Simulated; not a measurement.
**Si16C15N (charge −1): geometry relaxation (part 3 of 3)**

Si16C15N (defect cell, 32 atoms in the cell, total charge −1); DFT PBE, scalar-relativistic, plane waves, PAW, no spin polarisation; cutoff 420 eV, 2×2×2 k-mesh, Gaussian smearing of 0.01 eV. The structure derives from a Materials Project entry. It belongs to a series of runs on one base structure; here: N on a C site (a), charge -1, atoms relaxed at the host's cell.

## Trajectory as extended XYZ (Å, eV, eV/Å), 7 of the 10 frames kept, from step=1 to step=10
```
32
Lattice="4.3797 -4.3797 4.3797 4.3797 4.3797 -4.3797 -4.3797 4.3797 4.3797" Properties=species:S:1:pos:R:3:forces:R:3 step=1 energy=-14316.25070
Si    1.1333   -1.1119    3.2626   -0.3611  -0.1259   0.0114
Si    5.4824    1.0953    1.0955    0.0457   0.0451   0.0811
Si    1.1000    3.2828   -1.0994    0.0115  -0.0589  -0.0604
Si   -1.0790    1.1303    3.2575   -0.6141  -0.4119   0.2549
Si    1.1026    1.0979    1.0929    0.0277   0.0825  -0.0283
Si    3.2691    3.2557    1.1140    0.0850   0.1896  -0.0582
Si    3.2903    1.0980    3.2804    0.0381   0.1083  -0.0313
Si   -3.2770    3.2829    3.2830    0.0255  -0.1127  -0.0061
Si   -1.0895    3.2828    1.0956    0.0029  -0.0650   0.0140
Si    1.1000    5.4777    1.0956    0.0043   0.1024   0.0134
Si    1.1026    3.2855    3.2805    0.0642  -0.0238  -0.0405
Si    3.2875   -3.2817    3.2831    0.0209   0.0960  -0.0368
Si    1.1213    1.1127    5.4839   -0.1506   0.0353   0.1235
Si    3.2875    3.2828   -3.2869   -0.0113  -0.0892   0.0563
Si    3.2875    1.0953   -1.0994    0.0066   0.0834  -0.0740
Si    3.2875   -1.0942    1.0956   -0.0114  -0.0961   0.0402
N     0.0117    0.0006    4.3737    0.0139  -0.0007   0.0266
C     4.3892    2.2003    2.1781    0.0054  -0.0793   0.0635
C     0.0053    4.3803   -0.0019   -0.0022  -0.0198   0.0098
C    -2.1747    2.1806    4.3820    0.0725   0.0173  -0.0946
C     0.0096    2.1808    2.1976    0.2169   0.2330  -0.2284
C     2.2050    4.3845    2.1781   -0.0215  -0.0646   0.0112
C     2.1853    2.1805    4.3737    0.0770   0.0503  -0.0421
C     0.0053    0.0005   -0.0019    0.0024   0.0085  -0.0001
C    -2.1945    4.3761    2.1780    0.0409   0.0147   0.0128
C     4.3809    2.2003   -2.1819    0.0925  -0.0003  -0.0052
C     4.3850    0.0006   -0.0019   -0.0082   0.0035  -0.0088
C     2.1853   -2.1794    4.3820    0.1081  -0.0593   0.0214
C     4.3808   -2.1992    2.1781    0.0570   0.0013   0.0080
C     2.2051    4.3761   -2.1819    0.1255   0.1622   0.0446
C     2.2051    2.2003   -0.0061   -0.0799  -0.0852   0.0058
C     2.1853    0.0047    2.1979    0.1158   0.0595  -0.0839
32
Lattice="4.3797 -4.3797 4.3797 4.3797 4.3797 -4.3797 -4.3797 4.3797 4.3797" Properties=species:S:1:pos:R:3:forces:R:3 step=3 energy=-14316.27070
Si    1.1175   -1.1155    3.2643   -0.0145  -0.0271   0.0113
Si    5.4850    1.0981    1.0977   -0.0229   0.0263  -0.0135
Si    1.1004    3.2795   -1.1010   -0.0207  -0.0280   0.0217
Si   -1.1033    1.1166    3.2650    0.0122   0.0397   0.0034
Si    1.1039    1.1024    1.0923   -0.0272   0.0242  -0.0011
Si    3.2744    3.2625    1.1121    0.0390  -0.0075  -0.0309
Si    3.2928    1.1017    3.2796    0.0182   0.0178   0.0134
Si   -3.2757    3.2786    3.2822   -0.0261  -0.0195   0.0096
Si   -1.0867    3.2797    1.0953    0.0193  -0.0288  -0.0074
Si    1.1006    5.4818    1.0955   -0.0217   0.0177  -0.0113
Si    1.1050    3.2833    3.2777   -0.0255  -0.0321   0.0045
Si    3.2900   -3.2773    3.2821    0.0131   0.0233   0.0146
Si    1.1164    1.1163    5.4888   -0.0009   0.0442   0.0041
Si    3.2899    3.2791   -3.2866    0.0171  -0.0274  -0.0223
Si    3.2887    1.0981   -1.1026    0.0070   0.0223   0.0120
Si    3.2891   -1.0971    1.0968    0.0076  -0.0159  -0.0008
N     0.0077    0.0031    4.3766   -0.0197  -0.0444   0.0122
C     4.3905    2.1984    2.1798   -0.0012   0.0057  -0.0026
C     0.0073    4.3804   -0.0023   -0.0059   0.0023  -0.0038
C    -2.1744    2.1815    4.3813    0.0051  -0.0010  -0.0039
C     0.0104    2.1821    2.1957    0.0052   0.0054  -0.0059
C     2.2060    4.3848    2.1779    0.0073   0.0029  -0.0032
C     2.1881    2.1819    4.3733    0.0012  -0.0036   0.0074
C     0.0070    0.0009   -0.0026   -0.0003  -0.0060   0.0018
C    -2.1931    4.3761    2.1771    0.0000   0.0028  -0.0017
C     4.3824    2.1989   -2.1839    0.0104   0.0036  -0.0051
C     4.3866    0.0010   -0.0025    0.0036  -0.0027   0.0017
C     2.1880   -2.1800    4.3814    0.0014   0.0003  -0.0053
C     4.3825   -2.1979    2.1790    0.0104   0.0045  -0.0011
C     2.2064    4.3761   -2.1821    0.0080   0.0014   0.0002
C     2.2052    2.1995   -0.0066    0.0016   0.0000  -0.0031
C     2.1872    0.0048    2.1968   -0.0009  -0.0003   0.0053
32
Lattice="4.3797 -4.3797 4.3797 4.3797 4.3797 -4.3797 -4.3797 4.3797 4.3797" Properties=species:S:1:pos:R:3:forces:R:3 step=4 energy=-14316.27155
Si    1.1160   -1.1172    3.2648    0.0076  -0.0256   0.0239
Si    5.4844    1.0992    1.0973   -0.0064   0.0249  -0.0187
Si    1.0999    3.2785   -1.0999   -0.0071  -0.0255   0.0262
Si   -1.1037    1.1174    3.2656    0.0353   0.0614   0.0051
Si    1.1027    1.1036    1.0924   -0.0138   0.0211  -0.0202
Si    3.2760    3.2621    1.1108    0.0198  -0.0282  -0.0345
Si    3.2934    1.1027    3.2801    0.0092   0.0225   0.0244
Si   -3.2768    3.2777    3.2825   -0.0148  -0.0213   0.0205
Si   -1.0861    3.2785    1.0948    0.0058  -0.0250  -0.0235
Si    1.1000    5.4826    1.0947   -0.0087   0.0227  -0.0222
Si    1.1044    3.2820    3.2774   -0.0069  -0.0257   0.0186
Si    3.2909   -3.2761    3.2825    0.0095   0.0208   0.0209
Si    1.1158    1.1180    5.4891    0.0077   0.0428  -0.0196
Si    3.2908    3.2776   -3.2875    0.0120  -0.0212  -0.0212
Si    3.2891    1.0990   -1.1024    0.0019   0.0261   0.0198
Si    3.2892   -1.0976    1.0973    0.0025  -0.0252  -0.0179
N     0.0073    0.0022    4.3770   -0.0150  -0.0269   0.0066
C     4.3905    2.1984    2.1797   -0.0014   0.0054   0.0014
C     0.0069    4.3804   -0.0025    0.0001   0.0019  -0.0016
C    -2.1743    2.1818    4.3811   -0.0058  -0.0023   0.0041
C     0.0106    2.1827    2.1951   -0.0112  -0.0151   0.0094
C     2.2067    4.3848    2.1773    0.0030   0.0059  -0.0001
C     2.1883    2.1819    4.3734   -0.0025  -0.0053   0.0033
C     0.0069    0.0007   -0.0025    0.0011  -0.0006   0.0001
C    -2.1932    4.3762    2.1770   -0.0037  -0.0035  -0.0028
C     4.3829    2.1986   -2.1845   -0.0032   0.0018  -0.0046
C     4.3866    0.0008   -0.0025    0.0020  -0.0003   0.0002
C     2.1883   -2.1803    4.3812   -0.0013   0.0051  -0.0033
C     4.3830   -2.1972    2.1795   -0.0021  -0.0023   0.0014
C     2.2071    4.3762   -2.1820   -0.0053  -0.0118  -0.0026
C     2.2052    2.1993   -0.0065    0.0004   0.0042   0.0012
C     2.1868    0.0050    2.1974   -0.0088  -0.0007   0.0056
32
Lattice="4.3797 -4.3797 4.3797 4.3797 4.3797 -4.3797 -4.3797 4.3797 4.3797" Properties=species:S:1:pos:R:3:forces:R:3 step=5 energy=-14316.25323 accepted=F
Si    1.1077   -1.1306    3.2712    0.2111   0.2418  -0.0632
Si    5.4810    1.1072    1.0942    0.1418  -0.2177   0.0603
Si    1.0964    3.2700   -1.0907    0.1530   0.2175  -0.1232
Si   -1.1034    1.1273    3.2715    0.0249  -0.1226  -0.1258
Si    1.0945    1.1123    1.0901    0.1882  -0.2167   0.0265
Si    3.2869    3.2562    1.0997   -0.2007   0.1153   0.1206
Si    3.2978    1.1117    3.2858   -0.1418  -0.1872  -0.0884
Si   -3.2848    3.2700    3.2862    0.1782   0.1947  -0.0670
Si   -1.0824    3.2688    1.0890   -0.1545   0.2304   0.0613
Si    1.0959    5.4895    1.0872    0.1557  -0.1807   0.0895
Si    1.1019    3.2726    3.2777    0.1506   0.2424  -0.0181
Si    3.2976   -3.2673    3.2869   -0.1328  -0.2151  -0.0887
Si    1.1120    1.1323    5.4883    0.1439  -0.2409   0.0060
Si    3.2974    3.2672   -3.2941   -0.1371   0.2346   0.1256
Si    3.2907    1.1068   -1.0999   -0.0825  -0.1988  -0.0532
Si    3.2891   -1.1034    1.0984   -0.0799   0.1694   0.0039
N     0.0047   -0.0048    4.3794    0.0341   0.0987  -0.0359
C     4.3901    2.1985    2.1797   -0.0037  -0.0117  -0.0055
C     0.0048    4.3807   -0.0032    0.0298  -0.0053   0.0147
C    -2.1747    2.1840    4.3800   -0.0411   0.0112   0.0434
C     0.0116    2.1864    2.1913   -0.0838  -0.0965   0.1041
C     2.2122    4.3851    2.1729   -0.0331   0.0022   0.0196
C     2.1899    2.1826    4.3739   -0.0354  -0.0003  -0.0245
C     0.0065   -0.0003   -0.0020    0.0030   0.0287  -0.0084
C    -2.1952    4.3765    2.1752   -0.0115  -0.0188   0.0042
C     4.3856    2.1967   -2.1877   -0.0710  -0.0270   0.0170
C     4.3868   -0.0008   -0.0022   -0.0135   0.0156  -0.0066
C     2.1904   -2.1829    4.3802   -0.0338   0.0119   0.0105
C     4.3855   -2.1932    2.1822   -0.0658  -0.0175   0.0010
C     2.2119    4.3765   -2.1797   -0.0749  -0.0535  -0.0235
C     2.2044    2.1972   -0.0058    0.0117   0.0106   0.0250
C     2.1828    0.0064    2.2023   -0.0290  -0.0143  -0.0009
32
Lattice="4.3797 -4.3797 4.3797 4.3797 4.3797 -4.3797 -4.3797 4.3797 4.3797" Properties=species:S:1:pos:R:3:forces:R:3 step=7 energy=-14316.18469 accepted=F
Si    1.1113   -1.1413    3.2822    0.0595   0.4704  -0.3482
Si    5.4827    1.1118    1.0879    0.1001  -0.4258   0.3101
Si    1.0976    3.2628   -1.0797    0.1186   0.4513  -0.4166
Si   -1.0975    1.1454    3.2769   -0.1221  -0.5723  -0.2681
Si    1.0911    1.1159    1.0838    0.2238  -0.3786   0.2591
Si    3.2925    3.2488    1.0829   -0.2500   0.3382   0.4778
Si    3.2974    1.1188    3.2943   -0.1136  -0.3889  -0.3601
Si   -3.2894    3.2662    3.2930    0.2151   0.3502  -0.3187
Si   -1.0849    3.2612    1.0802   -0.1076   0.4625   0.3167
Si    1.0962    5.4953    1.0786    0.1373  -0.3830   0.3425
Si    1.1049    3.2673    3.2834    0.1127   0.4665  -0.2518
Si    3.2992   -3.2638    3.2934   -0.1206  -0.3808  -0.3518
Si    1.1172    1.1464    5.4814   -0.0050  -0.5706   0.2638
Si    3.2996    3.2631   -3.3011   -0.1455   0.4062   0.4016
Si    3.2866    1.1124   -1.0929    0.0089  -0.4105  -0.3079
Si    3.2832   -1.1082    1.0938    0.0110   0.3645   0.2273
N     0.0014   -0.0157    4.3813    0.1484   0.2880  -0.1018
C     4.3890    2.1997    2.1787    0.0028  -0.0649  -0.0071
C     0.0036    4.3809   -0.0032    0.0388  -0.0178   0.0293
C    -2.1782    2.1871    4.3796   -0.0149   0.0182   0.0245
C     0.0116    2.1863    2.1912   -0.0165   0.0005   0.0497
C     2.2173    4.3850    2.1685   -0.0748  -0.0352   0.0227
C     2.1920    2.1846    4.3743   -0.0170   0.0359  -0.0623
C     0.0060   -0.0003   -0.0017   -0.0043   0.0413  -0.0120
C    -2.1985    4.3758    2.1733    0.0182   0.0007   0.0123
C     4.3859    2.1962   -2.1889   -0.0614  -0.0482   0.0588
C     4.3862   -0.0016   -0.0020   -0.0297   0.0205  -0.0100
C     2.1927   -2.1863    4.3792   -0.0234  -0.0208   0.0437
C     4.3853   -2.1917    2.1836   -0.0660  -0.0069  -0.0128
C     2.2145    4.3757   -2.1775   -0.0589   0.0180   0.0003
C     2.2023    2.1945   -0.0040   -0.0012  -0.0161   0.0248
C     2.1769    0.0072    2.2076    0.0371  -0.0124  -0.0359
32
Lattice="4.3797 -4.3797 4.3797 4.3797 4.3797 -4.3797 -4.3797 4.3797 4.3797" Properties=species:S:1:pos:R:3:forces:R:3 step=9 energy=-14316.27330
Si    1.1160   -1.1201    3.2673    0.0021  -0.0156   0.0170
Si    5.4845    1.1008    1.0960    0.0047   0.0136  -0.0112
Si    1.0998    3.2765   -1.0976   -0.0011  -0.0161   0.0147
Si   -1.1027    1.1213    3.2673    0.0064   0.0193   0.0146
Si    1.1016    1.1050    1.0908   -0.0012   0.0122  -0.0135
Si    3.2775    3.2601    1.1073   -0.0022  -0.0225  -0.0128
Si    3.2938    1.1048    3.2821   -0.0029   0.0141   0.0156
Si   -3.2780    3.2763    3.2839   -0.0031  -0.0141   0.0155
Si   -1.0861    3.2762    1.0928    0.0012  -0.0126  -0.0171
Si    1.0997    5.4844    1.0924    0.0005   0.0155  -0.0127
Si    1.1050    3.2803    3.2786    0.0036  -0.0140   0.0124
Si    3.2919   -3.2747    3.2840    0.0007   0.0111   0.0148
Si    1.1162    1.1215    5.4874    0.0003   0.0144  -0.0185
Si    3.2916    3.2760   -3.2890    0.0048  -0.0113  -0.0142
Si    3.2886    1.1009   -1.1010   -0.0036   0.0121   0.0119
Si    3.2882   -1.0993    1.0965   -0.0001  -0.0147  -0.0150
N     0.0067    0.0005    4.3773    0.0009   0.0029  -0.0010
C     4.3903    2.1986    2.1798   -0.0008   0.0031  -0.0001
C     0.0066    4.3804   -0.0024    0.0037  -0.0008  -0.0003
C    -2.1751    2.1824    4.3810   -0.0050   0.0000   0.0003
C     0.0106    2.1826    2.1951   -0.0036  -0.0029  -0.0011
C     2.2077    4.3849    2.1764    0.0029   0.0012  -0.0009
C     2.1888    2.1822    4.3735    0.0035   0.0030   0.0010
C     0.0068    0.0007   -0.0024   -0.0002   0.0000  -0.0025
C    -2.1938    4.3761    2.1764   -0.0054  -0.0007  -0.0004
C     4.3829    2.1985   -2.1849   -0.0009   0.0018  -0.0001
C     4.3866    0.0004   -0.0024   -0.0014   0.0050   0.0006
C     2.1890   -2.1810    4.3810   -0.0016  -0.0007  -0.0009
C     4.3829   -2.1970    2.1798   -0.0005  -0.0020   0.0034
C     2.2077    4.3760   -2.1815    0.0001  -0.0024   0.0024
C     2.2046    2.1987   -0.0061   -0.0008   0.0013   0.0005
C     2.1856    0.0053    2.1987   -0.0012   0.0001  -0.0023
32
Lattice="4.3797 -4.3797 4.3797 4.3797 4.3797 -4.3797 -4.3797 4.3797 4.3797" Properties=species:S:1:pos:R:3:forces:R:3 step=10 energy=-14316.27324
Si    1.1161   -1.1217    3.2689   -0.0014   0.0216  -0.0212
Si    5.4851    1.1018    1.0954   -0.0024  -0.0207   0.0189
Si    1.0998    3.2752   -1.0963   -0.0018   0.0194  -0.0211
Si   -1.1025    1.1232    3.2687    0.0013  -0.0231  -0.0190
Si    1.1012    1.1057    1.0898    0.0018  -0.0163   0.0220
Si    3.2777    3.2584    1.1057   -0.0038   0.0166   0.0247
Si    3.2938    1.1060    3.2834   -0.0016  -0.0205  -0.0191
Si   -3.2786    3.2755    3.2848    0.0035   0.0148  -0.0180
Si   -1.0861    3.2751    1.0914    0.0008   0.0205   0.0203
Si    1.0997    5.4856    1.0914   -0.0012  -0.0193   0.0210
Si    1.1056    3.2796    3.2793   -0.0058   0.0161  -0.0160
Si    3.2923   -3.2741    3.2849   -0.0033  -0.0145  -0.0192
Si    1.1163    1.1232    5.4859   -0.0037  -0.0227   0.0178
Si    3.2922    3.2754   -3.2898   -0.0032   0.0161   0.0188
Si    3.2880    1.1018   -1.1003    0.0030  -0.0204  -0.0190
Si    3.2878   -1.1002    1.0956    0.0054   0.0170   0.0162
N     0.0067    0.0004    4.3774    0.0038   0.0057  -0.0024
C     4.3902    2.1985    2.1798    0.0017  -0.0012  -0.0028
C     0.0068    4.3803   -0.0024   -0.0003   0.0014  -0.0005
C    -2.1758    2.1829    4.3809    0.0020   0.0019   0.0001
C     0.0106    2.1826    2.1949   -0.0004   0.0029   0.0012
C     2.2083    4.3849    2.1759    0.0002   0.0001  -0.0023
C     2.1894    2.1829    4.3735   -0.0014   0.0012   0.0003
C     0.0068    0.0006   -0.0025    0.0007   0.0010   0.0001
C    -2.1946    4.3759    2.1759    0.0028   0.0008  -0.0003
C     4.3829    2.1985   -2.1848   -0.0002  -0.0023   0.0023
C     4.3865    0.0007   -0.0024    0.0010  -0.0001  -0.0004
C     2.1894   -2.1815    4.3809   -0.0009  -0.0002   0.0010
C     4.3829   -2.1971    2.1799    0.0000   0.0031  -0.0016
C     2.2082    4.3759   -2.1808   -0.0013   0.0014  -0.0005
C     2.2040    2.1982   -0.0060    0.0034   0.0012  -0.0022
C     2.1851    0.0053    2.1990    0.0012  -0.0014   0.0008
```

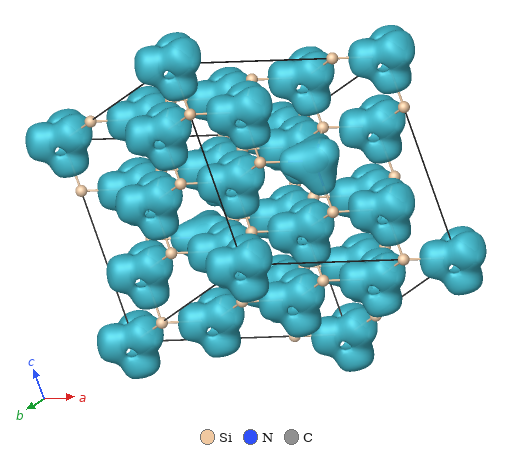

*Isosurface of the electron localisation function at 0.7 (cyan), seen at an oblique angle. Only the valence region is drawn (cores and ρ < 0.01 e/Å³ removed). Sticks mark near contacts. The outline is the calculation cell.*

Profiles from the grid: Si–C (1.87 Å): the ELF peaks at about 0.95 between the atoms (localised, shared-pair bonding). Si–N (1.93 Å): the ELF peaks at about 0.90 between the atoms (a polar covalent bond). Core electrons are frozen (PAW), so the fields are smoothed inside the atomic spheres.

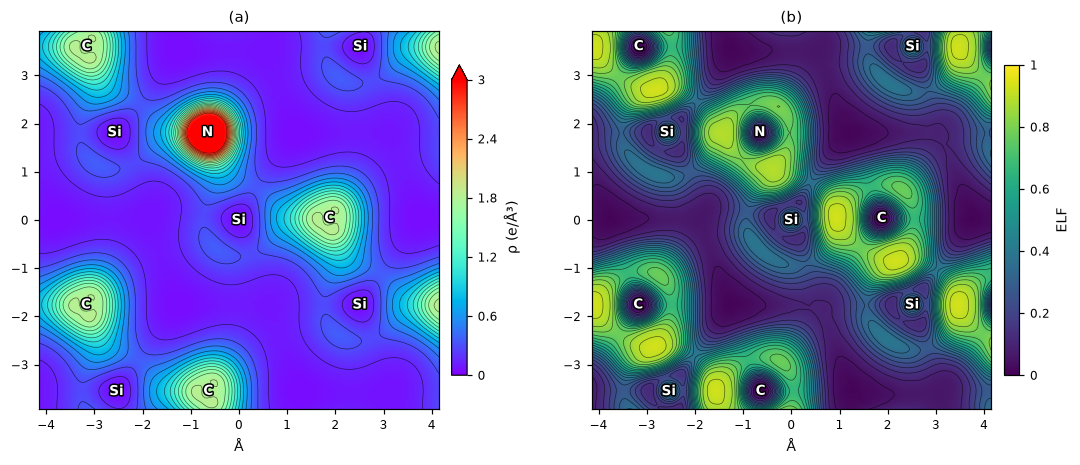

*(a) valence electron density; (b) electron localisation function on the (010) plane of the calculation cell.*

Si–N (1.93 Å): ρ at the midpoint is about 0.77 e/Å³; the ELF peaks at about 0.90 between the atoms, which marks a shared but strongly polarised pair. Away from the nuclei the density in this plane falls to 0.05 e/Å³ at its lowest.

Run time: the PBE relaxation behind this (32 atoms in its input) needed 2.2 min (wall time) on 4 threads of AMD EPYC (Zen 3), with a peak memory of 0.94 GiB. Command: `dft run input.yaml --threads 4 --pin off --max-ram 10240MiB --backend cpu --events-out ev --progress --plain --runs-dir out`. The machine was shared with other jobs. The program was a development build.
